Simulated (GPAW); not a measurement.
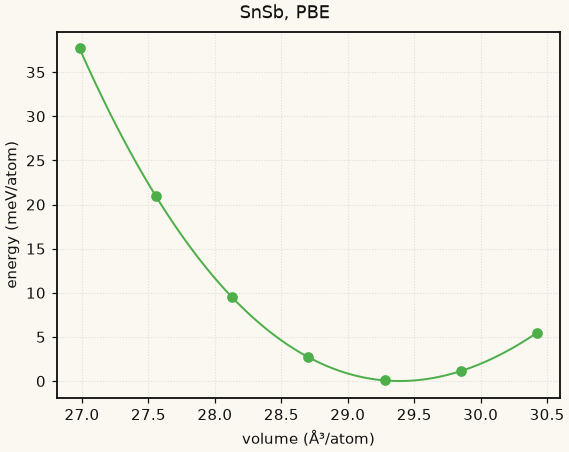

The picture above shows the energy against volume for SnSb, space group R-3m (No. 166).

The given structure:
```
Sb Sn
1.0
     2.15341    1.24327    3.57375
    -2.15341    1.24327    3.57375
     0.00000   -2.48655    3.57375
Sb Sn
1 1
Direct
  0.50000 0.50000 0.50000
  0.00000 0.00000 0.00000
```

Calculation (GPAW 26.7.0): PAW DFT in plane waves, on a grid or in atomic orbitals, no spin polarisation; energies at scaled volumes of the given cell, shape and fractions fixed, counted from the fit's minimum, third-order Birch-Murnaghan fit. Level: PBE.

k mesh 5×5×5; occupations Fermi–Dirac; smearing width 0.05 eV; potentials PAW data sets made by gpaw setup for the functional; wave cutoff 600 eV; program settings basis pw.

From this curve and the settings, what does the calculation give for the pressure at the same points?

The pressure falls from 5.43 GPa at volume 26.98 Å³/atom to −1.66 GPa at 30.43 Å³/atom, and changes sign near 29.38 Å³/atom.

```tsv
volume (Å³/atom)	pressure (GPa)
26.98	5.43
27.56	3.88
28.13	2.50
28.70	1.27
29.28	0.17
29.85	-0.80
30.43	-1.66
```

Limits of the calculation: shape and atomic fractions are frozen while scaling, which makes layered, chain and framework solids too stiff.

The PBE equation of state behind this (2 atoms in its input) took 92 s of wall time on one thread of Arm Neoverse V2. The host was shared with other jobs, which can slow a run.
